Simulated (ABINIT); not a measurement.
## Optical-spectrum calculation, with input and output: Ta$_{2}$H (part 2 of 2)

The same run, continued: Ta$_{2}$H (C222, 3 atoms in the cell); Kohn-Sham DFT of a periodic cell, PBEsol, PseudoDojo NC SR PBEsol v0.4.1 standard, no spin polarisation (ABINIT 10.8.3); cutoff 979.61 eV, 12×12×8 k-mesh, fermi-dirac of 0.05 eV. The structure derives from a Materials Project entry.

Geometry of the input (Å; fractional positions):
```
1.6806  -2.3643  0.0000
1.6806  2.3643  0.0000
0.0000  0.0000  4.7794
Ta 0.5000  -0.0000  0.7366
Ta -0.0000  0.5000  0.2634
H  0.0000  0.0000  0.0000
```

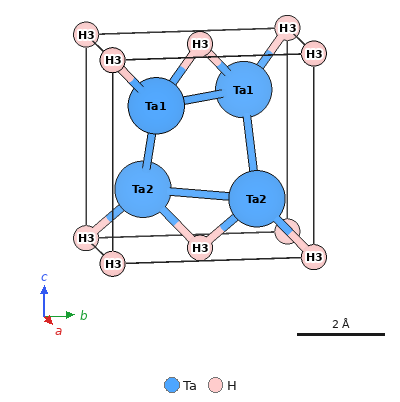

The structure (ball-and-stick view of the cell 2 times as large as that of the calculation, set on its symmetry axes, seen slightly off an axis; atoms are numbered from 1 in the order of the input). An atom can appear more than once, as a periodic image.

The program's output, continued:
```
 Cartesian components of stress tensor (hartree/bohr^3)
  sigma(1 1)= -2.68859925E-05  sigma(3 2)=  0.00000000E+00
  sigma(2 2)= -1.19598516E-05  sigma(3 1)=  0.00000000E+00
  sigma(3 3)=  2.68224179E-05  sigma(2 1)=  0.00000000E+00

--- !ResultsGS
iteration_state: {dtset: 1, }
comment   : Summary of ground state results
lattice_vectors:
- [  3.1758935,  -4.4678440,   0.0000000, ]
- [  3.1758935,   4.4678440,   0.0000000, ]
- [  0.0000000,   0.0000000,   9.0317879, ]
lattice_lengths: [   5.48160,    5.48160,    9.03179, ]
lattice_angles: [ 90.000,  90.000, 109.187, ] # degrees, (23, 13, 12)
lattice_volume:   2.5631125E+02
convergence: {deltae: -2.416E-12, res2:  1.554E-14, residm:  1.034E-03, diffor: null, }
etotal    :  -1.30759583E+02
entropy   :   0.00000000E+00
fermie    :   4.82677841E-01
cartesian_stress_tensor: # hartree/bohr^3
- [ -2.68859925E-05,   0.00000000E+00,   0.00000000E+00, ]
- [  0.00000000E+00,  -1.19598516E-05,   0.00000000E+00, ]
- [  0.00000000E+00,   0.00000000E+00,   2.68224179E-05, ]
pressure_GPa:   1.1791E-01
xred      :
- [  5.0000E-01,  -2.4705E-18,   7.3659E-01, Ta]
- [ -2.4705E-18,   5.0000E-01,   2.6341E-01, Ta]
- [  0.0000E+00,   0.0000E+00,   0.0000E+00,  H]
cartesian_forces: # hartree/bohr
- [ -0.00000000E+00,  -0.00000000E+00,  -1.82214500E-03, ]
- [ -0.00000000E+00,  -0.00000000E+00,   1.82214500E-03, ]
- [ -0.00000000E+00,  -0.00000000E+00,  -0.00000000E+00, ]
force_length_stats: {min:   0.00000000E+00, max:   1.82214500E-03, mean:   1.21476334E-03, }
...

 Integrated electronic density in atomic spheres:
 ------------------------------------------------
 Atom  Sphere_radius  Integrated_density
    1        2.00000          9.26301741
    2        2.00000          9.26301741
    3        2.00000          2.08215193
================================================================================

 ----iterations are completed or convergence reached----

 Mean square residual over all n,k,spin=   37.750E-07; max=  10.345E-04
 reduced coordinates (array xred) for    3 atoms
       0.500000000000     -0.000000000000      0.736590430000
      -0.000000000000      0.500000000000      0.263409570000
       0.000000000000      0.000000000000      0.000000000000
 rms dE/dt=  7.7580E-03; max dE/dt=  1.6457E-02; dE/dt below (all hartree)
    1       0.000000000000      0.000000000000      0.016457227213
    2       0.000000000000      0.000000000000     -0.016457227213
    3       0.000000000000      0.000000000000      0.000000000000

 cartesian coordinates (angstrom) at end:
    1      0.84030523000000    -1.18214062500000     3.52047232966372
    2      0.84030523000000     1.18214062500000     1.25894400033628
    3      0.00000000000000     0.00000000000000     0.00000000000000

 cartesian forces (hartree/bohr) at end:
    1     -0.00000000000000    -0.00000000000000    -0.00182214500450
    2     -0.00000000000000    -0.00000000000000     0.00182214500450
    3     -0.00000000000000    -0.00000000000000    -0.00000000000000
 frms,max,avg= 8.5896739E-04 1.8221450E-03   0.000E+00  0.000E+00  0.000E+00 h/b

 cartesian forces (eV/Angstrom) at end:
    1     -0.00000000000000    -0.00000000000000    -0.09369846343645
    2     -0.00000000000000    -0.00000000000000     0.09369846343645
    3     -0.00000000000000    -0.00000000000000    -0.00000000000000
 frms,max,avg= 4.4169879E-02 9.3698463E-02   0.000E+00  0.000E+00  0.000E+00 e/A
 length scales=  1.000000000000  1.000000000000  1.000000000000 bohr
              =  0.529177210544  0.529177210544  0.529177210544 angstroms
 Fermi (or HOMO) energy (hartree) =   0.48268   Average Vxc (hartree)=  -0.48508
 Eigenvalues (hartree) for nkpt= 215  k points:
 kpt#   1, nband= 18, wtk=  0.00087, kpt=  0.0000  0.0000  0.0000 (reduced coord)
  -1.99123   -1.98761   -0.78127   -0.75327   -0.74270   -0.74218   -0.74118   -0.73998
   0.12353    0.31640    0.37255    0.45996    0.49428    0.49660    0.50829    0.60239
   0.61047    0.61538
      occupation numbers for kpt#   1
   2.00000    2.00000    2.00000    2.00000    2.00000    2.00000    2.00000    2.00000
   2.00000    2.00000    2.00000    1.99999    0.00362    0.00102    0.00000    0.00000
   0.00000    0.00000
 prteigrs : prtvol=0 or 1, do not print more k-points.

--- !EnergyTerms
iteration_state     : {dtset: 1, }
comment             : Components of total free energy in Hartree
kinetic             :  3.49105207760722E+01
hartree             :  1.49938081001341E+01
xc                  : -2.97947272754228E+01
Ewald energy        : -9.85428249693101E+01
psp_core            :  4.61091584721230E+00
local_psp           : -6.59351362537019E+01
non_local_psp       :  8.99830119766238E+00
internal            : -1.30759142577354E+02
'-kT*entropy'       : -4.40205905406964E-04
total_energy        : -1.30759582783259E+02
total_energy_eV     : -3.55814951247859E+03
band_energy         : -1.29236818590513E+01
...

 Cartesian components of stress tensor (hartree/bohr^3)
  sigma(1 1)= -2.68859925E-05  sigma(3 2)=  0.00000000E+00
  sigma(2 2)= -1.19598516E-05  sigma(3 1)=  0.00000000E+00
  sigma(3 3)=  2.68224179E-05  sigma(2 1)=  0.00000000E+00

-Cartesian components of stress tensor (GPa)         [Pressure=  1.1791E-01 GPa]
- sigma(1 1)= -7.91013209E-01  sigma(3 2)=  0.00000000E+00
- sigma(2 2)= -3.51870981E-01  sigma(3 1)=  0.00000000E+00
- sigma(3 3)=  7.89142780E-01  sigma(2 1)=  0.00000000E+00

================================================================================
== DATASET  2 ==================================================================

--- !DatasetInfo
iteration_state: {dtset: 2, }
dimensions: {natom: 3, nkpt: 215, mband: 24, nsppol: 1, nspinor: 1, nspden: 1, mpw: 2668, }
cutoff_energies: {ecut:  36.0, pawecutdg:  -1.0, }
electrons: {nelect:   2.70000000E+01, charge:   0.00000000E+00, occopt:   3.00000000E+00, tsmear:   1.83747000E-03, }
meta: {optdriver: 0, ionmov: 0, optcell: 0, iscf: -3, paral_kgb: 0, }
...

 mkfilename : getden/=0, take file _DEN from output of DATASET   1.

 Real(R)+Recip(G) space primitive vectors, cartesian coordinates (Bohr,Bohr^-1):
 R(1)=  3.1758935 -4.4678440  0.0000000  G(1)=  0.1574360 -0.1119108  0.0000000
 R(2)=  3.1758935  4.4678440  0.0000000  G(2)=  0.1574360  0.1119108  0.0000000
 R(3)=  0.0000000  0.0000000  9.0317879  G(3)=  0.0000000  0.0000000  0.1107200
 Unit cell volume ucvol=  2.5631125E+02 bohr^3
 Angles (23,13,12)=  9.00000000E+01  9.00000000E+01  1.09187016E+02 degrees

 getcut: wavevector=  0.0000  0.0000  0.0000  ngfft=  30  30  50
         ecut(hartree)=     36.000   => boxcut(ratio)=   2.02630
--------------------------------------------------------------------------------

================================================================================

--- !BeginCycle
iteration_state: {dtset: 2, }
solver: {iscf: -3, nstep: 120, nline: 4, wfoptalg: 0, }
tolerances: {tolwfr: 1.00E-12, }
...

     iter   Etot(hartree)      deltaE(h)  residm     vres2
 Non-SCF case, kpt    1 (  0.00000  0.00000  0.00000), residuals and eigenvalues=
  8.80E-13  3.63E-13  3.78E-13  4.34E-13  8.11E-14  1.64E-13  1.55E-13  1.43E-13
  2.12E-13  1.99E-13  7.36E-13  2.23E-13  5.74E-13  6.08E-13  3.42E-13  2.55E-13
  2.24E-13  1.45E-13  6.69E-13  7.55E-13  1.22E-12  6.36E-10  4.44E-11  1.46E-04
 -1.9912E+00 -1.9876E+00 -7.8127E-01 -7.5327E-01 -7.4270E-01 -7.4218E-01
 -7.4118E-01 -7.3998E-01  1.2353E-01  3.1640E-01  3.7255E-01  4.5996E-01
  4.9428E-01  4.9660E-01  5.0829E-01  6.0239E-01  6.1047E-01  6.1538E-01
  6.3983E-01  7.4275E-01  8.4503E-01  8.5038E-01  8.7740E-01  9.9113E-01
 prteigrs : prtvol=0 or 1, do not print more k-points.

--- !ResultsGS
iteration_state: {dtset: 2, }
comment   : Summary of ground state results
lattice_vectors:
- [  3.1758935,  -4.4678440,   0.0000000, ]
- [  3.1758935,   4.4678440,   0.0000000, ]
- [  0.0000000,   0.0000000,   9.0317879, ]
lattice_lengths: [   5.48160,    5.48160,    9.03179, ]
lattice_angles: [ 90.000,  90.000, 109.187, ] # degrees, (23, 13, 12)
lattice_volume:   2.5631125E+02
convergence: {deltae:  0.000E+00, res2:  0.000E+00, residm:  9.996E-13, diffor:  0.000E+00, }
etotal    :  -1.30759583E+02
entropy   :   0.00000000E+00
fermie    :   4.82677841E-01
cartesian_stress_tensor: null
pressure_GPa: null
xred      :
- [  5.0000E-01,  -2.4705E-18,   7.3659E-01, Ta]
- [ -2.4705E-18,   5.0000E-01,   2.6341E-01, Ta]
- [  0.0000E+00,   0.0000E+00,   0.0000E+00,  H]
cartesian_forces: null
force_length_stats: {min: null, max: null, mean: null, }
...

 Integrated electronic density in atomic spheres:
 ------------------------------------------------
 Atom  Sphere_radius  Integrated_density
    1        2.00000          9.26301740
    2        2.00000          9.26301740
    3        2.00000          2.08215193
================================================================================

 ----iterations are completed or convergence reached----

 Mean square residual over all n,k,spin=   40.465E-14; max=  99.959E-14
 reduced coordinates (array xred) for    3 atoms
       0.500000000000     -0.000000000000      0.736590430000
      -0.000000000000      0.500000000000      0.263409570000
       0.000000000000      0.000000000000      0.000000000000

 cartesian coordinates (angstrom) at end:
    1      0.84030523000000    -1.18214062500000     3.52047232966372
    2      0.84030523000000     1.18214062500000     1.25894400033628
    3      0.00000000000000     0.00000000000000     0.00000000000000
 length scales=  1.000000000000  1.000000000000  1.000000000000 bohr
              =  0.529177210544  0.529177210544  0.529177210544 angstroms
 Eigenvalues (hartree) for nkpt= 215  k points:
 kpt#   1, nband= 24, wtk=  0.00087, kpt=  0.0000  0.0000  0.0000 (reduced coord)
  -1.99123   -1.98761   -0.78127   -0.75327   -0.74270   -0.74218   -0.74118   -0.73998
   0.12353    0.31640    0.37255    0.45996    0.49428    0.49660    0.50829    0.60239
   0.61047    0.61538    0.63983    0.74275    0.84503    0.85038    0.87740    0.99113
      occupation numbers for kpt#   1
   2.00000    2.00000    2.00000    2.00000    2.00000    2.00000    2.00000    2.00000
   2.00000    2.00000    2.00000    1.99999    0.00362    0.00102    0.00000    0.00000
   0.00000    0.00000    0.00000    0.00000    0.00000    0.00000    0.00000    0.00000
 prteigrs : prtvol=0 or 1, do not print more k-points.

--- !EnergyTerms
iteration_state     : {dtset: 2, }
comment             : Components of total free energy in Hartree
kinetic             :  3.49105207997281E+01
hartree             :  1.49938081001341E+01
xc                  : -2.97947272754228E+01
Ewald energy        : -9.85428249693101E+01
psp_core            :  4.61091584721230E+00
local_psp           : -6.59351362537019E+01
non_local_psp       :  8.99830123772997E+00
internal            : -1.30759142513630E+02
'-kT*entropy'       : -4.40205904234151E-04
total_energy        : -1.30759582719535E+02
...

--- !EnergyTermsDC
iteration_state     : {dtset: 2, }
comment             : '"Double-counting" decomposition of free energy'
band_energy         : -1.29236818541012E+01
Ewald energy        : -9.85428249693101E+01
psp_core            :  4.61091584721230E+00
xc_dc               : -2.39035516011535E+01
internal            : -1.30759142577353E+02
'-kT*entropy'       : -4.40205904234151E-04
total_energy_dc     : -1.30759582783257E+02
...

================================================================================
== DATASET  3 ==================================================================

--- !DatasetInfo
iteration_state: {dtset: 3, }
dimensions: {natom: 3, nkpt: 215, mband: 20, nsppol: 1, nspinor: 1, nspden: 1, mpw: 2668, }
cutoff_energies: {ecut:  36.0, pawecutdg:  -1.0, }
electrons: {nelect:   2.70000000E+01, charge:   0.00000000E+00, occopt:   3.00000000E+00, tsmear:   1.83747000E-03, }
meta: {optdriver: 8, wfk_task: 7, }
...

 mkfilename : getwfk/=0, take file _WFK from output of DATASET   2.

--------------------------------------------------------------------------------

 Computation of velocity matrix elements (DDK)

 Parameters extracted from the Abinit header:
    ecut:     36.0
    nkpt:    1152
    mband:   24
    nsppol:  1
    nspinor: 1
    useylm:  0
    inclvkb: 2
    bmin: 1, bmax: 24
    Computing diagonal and off-diagonal matrix elements
    Between band index bmin: 1, bmax: 24

== END DATASET(S) ==============================================================
================================================================================

 -outvars: echo values of variables after computation  --------
            acell      1.0000000000E+00  1.0000000000E+00  1.0000000000E+00 Bohr
           etotal1    -1.3075958278E+02
           etotal2    -1.3075958278E+02
           etotal3     0.0000000000E+00
            fcart1    -0.0000000000E+00 -0.0000000000E+00 -1.8221450045E-03
                      -0.0000000000E+00 -0.0000000000E+00  1.8221450045E-03
                      -0.0000000000E+00 -0.0000000000E+00 -0.0000000000E+00
            fcart3     0.0000000000E+00  0.0000000000E+00  0.0000000000E+00
                       0.0000000000E+00  0.0000000000E+00  0.0000000000E+00
                       0.0000000000E+00  0.0000000000E+00  0.0000000000E+00
            rprim      3.1758934937E+00 -4.4678440471E+00  0.0000000000E+00
                       3.1758934937E+00  4.4678440471E+00  0.0000000000E+00
                       0.0000000000E+00  0.0000000000E+00  9.0317879054E+00
           strten1    -2.6885992511E-05 -1.1959851555E-05  2.6822417921E-05
                       0.0000000000E+00  0.0000000000E+00  0.0000000000E+00
           strten3     0.0000000000E+00  0.0000000000E+00  0.0000000000E+00
                       0.0000000000E+00  0.0000000000E+00  0.0000000000E+00
           xangst      8.4030523000E-01 -1.1821406250E+00  3.5204723297E+00
                       8.4030523000E-01  1.1821406250E+00  1.2589440003E+00
                       0.0000000000E+00  0.0000000000E+00  0.0000000000E+00
             xred      5.0000000000E-01 -2.4705422469E-18  7.3659043000E-01
                      -2.4705422469E-18  5.0000000000E-01  2.6340957000E-01
                       0.0000000000E+00  0.0000000000E+00  0.0000000000E+00
 Calculation completed.
```

Key numbers:

```tsv
quantity	value
outcome	converged
space group (tolerance 0.01 Å)	C222 (21)
electrons treated	27
free energy	−3558.1495 eV
Fermi energy	13.134 eV
gap on the k-point mesh	none (metallic)
pressure	0.12 GPa
largest force (length of the vector)	0.094 eV/Å
hardware	1 thread of AMD EPYC (Zen 5), 32 GiB of memory available, shared host
wall time	6.3 min
peak memory	1.3 GiB
```

Points of doubt noted for this run: no intraband term. Spin–orbit coupling is left out, which matters for Ta.
